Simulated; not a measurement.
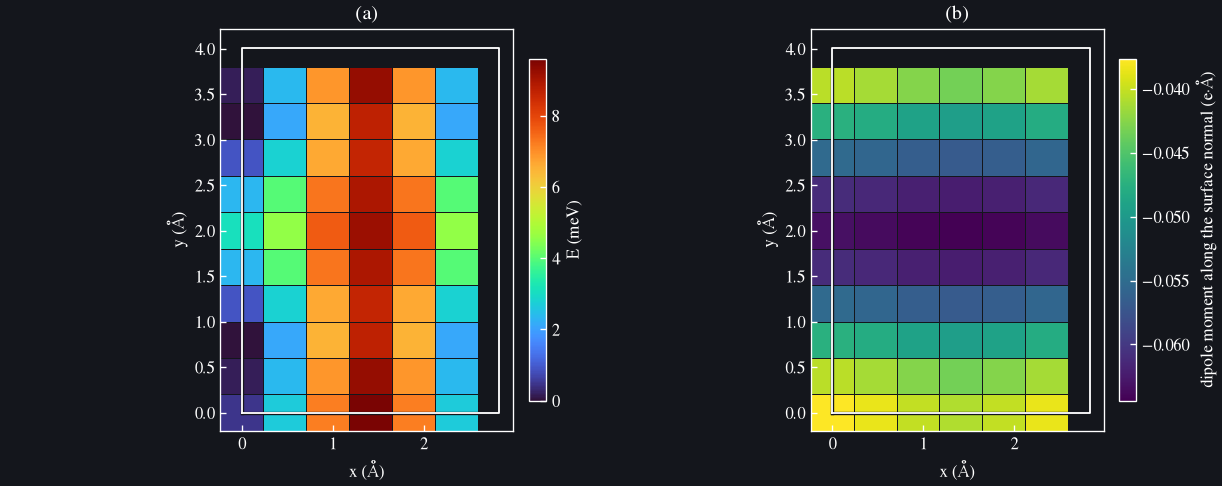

CO on a W(110) slab cut from the Fm-3m phase, its upper half relaxed before the scan (16 atoms of substrate and one adsorbate in a 2 × 2 cell). CO (O end down) is moved over the surface cell at a fixed height above a rigid substrate; the origin of the map has the adsorbate above W13; the height is held at 3.40 Å. Places are given modulo a cell vector. The map is drawn in real space over the plane of the surface. The grid has 6 × 10 points; 24 points were computed and 36 follow by symmetry. Places are given in fractions of the 1 × 1 surface cell. Energies are in meV, from the lowest grid point. At a fixed height the lowest place need not be the adsorption site. The runs have no spin polarisation; a magnetic state may lie lower. These are results of DFT PBE+D3(BJ), scalar-relativistic, plane waves, PAW, not measurements. Settings: cutoff 420 eV, k-mesh 5×4×1, gaussian smearing 0.1 eV, no spin polarisation.

Panel (a) is the energy; panel (b) is the computed dipole moment along the surface normal, in e·Å.

In the figure: one coloured cell a grid point, the outline of one cell of the plane.

Q: How does the dipole moment along the surface normal vary over the map, and what is it at the lowest grid point?

A: It runs from −0.06 e·Å at a fourfold hollow over a second-layer W atom, (3/6, 5/10) of the cell vectors to −0.04 e·Å at the top site over a surface W atom, (0/6, 0/10) of the cell vectors. At the lowest grid point, (0/6, 2/10) of the cell vectors, it is −0.05 e·Å.

PAW datasets: the set soft_1.

Timing: the run behind this (18 atoms in its input) took 14 min (wall time) on 4 threads of Intel Xeon 6975P-C (Granite Rapids). The command was `dft run input.yaml --threads 4 --pin off --max-ram 12288MiB --backend cpu --events-out ev --progress --plain --runs-dir out`. The host was shared, so the time is rough. The program was a development build.
